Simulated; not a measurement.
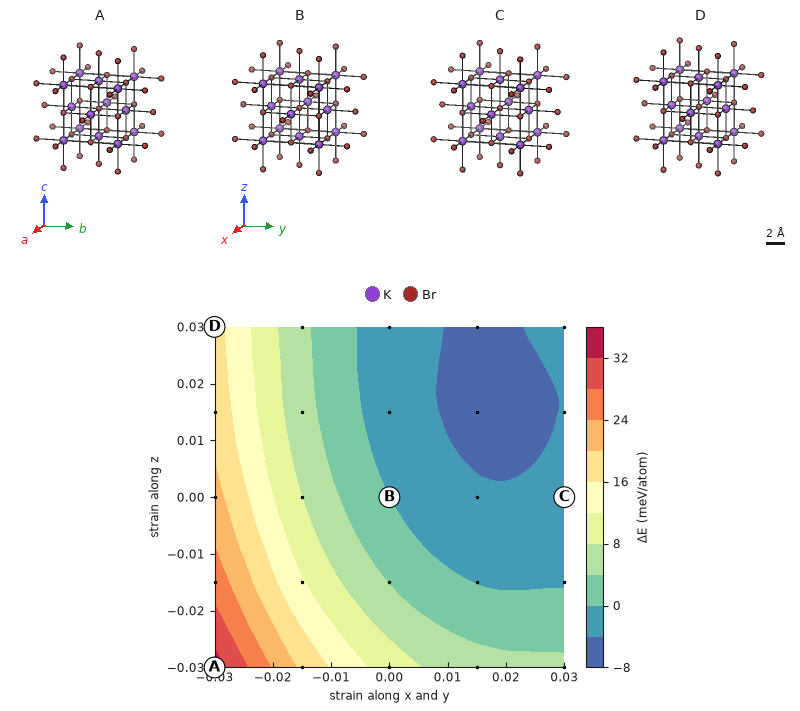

Crystalline KBr (Fm-3m): the cell is strained equally along x and y and separately along z, with the atoms kept at their fractional coordinates. x, y and z are the Cartesian axes of the input. The map is interpolated between the computed points (dots). The lettered frames are marked on it. A ball-and-stick model of the conventional cell (4 times the calculation's cell), seen slightly off an axis. Lengths and directions refer to the drawn axes.

Computed with an electronic-structure code, DFT PBE, scalar-relativistic, plane waves, PAW. (plane-wave cutoff 420 eV; k-point mesh 6 × 6 × 6; occupations gaussian; smearing width 0.05 eV; no spin polarisation). Energies (free energies at the smearing named) are counted from the cell as listed in its source, which wasn't relaxed.

What does the map show?

In pairs of (strain along x and y; strain along z): the lowest computed point lies at (0.015, 0.015) (−4.8 meV/atom), the highest at (−0.030, −0.030) (33.7 meV/atom). The valley is tilted: raising the in-plane strain is made harder by raising the strain along z. Over the ranges scanned the energy rises more along the first axis, the in-plane strain. The pressure runs from −0.4 GPa at (0.030, 0.030) to 2.8 GPa at (−0.030, −0.030). The frames lie at A (−0.030, −0.030): 33.7 meV/atom, B (0.000, 0.000): 0.0 meV/atom, C (0.030, 0.000): −3.1 meV/atom, D (−0.030, 0.030): 17.3 meV/atom.

Run times: 25 of the runs behind this (PBE single point; inputs of 2 atoms) took 1 to 2.4 s of wall time each (median 1.7 s), on one thread of Arm Neoverse V1 or Arm Neoverse V2. Launch command: `dft run input.yaml --threads 1 --pin off --max-ram 2560MiB --backend cpu --events-out ev --progress --plain --runs-dir out`. The hosts were shared, so the times are rough. The program was a development build.
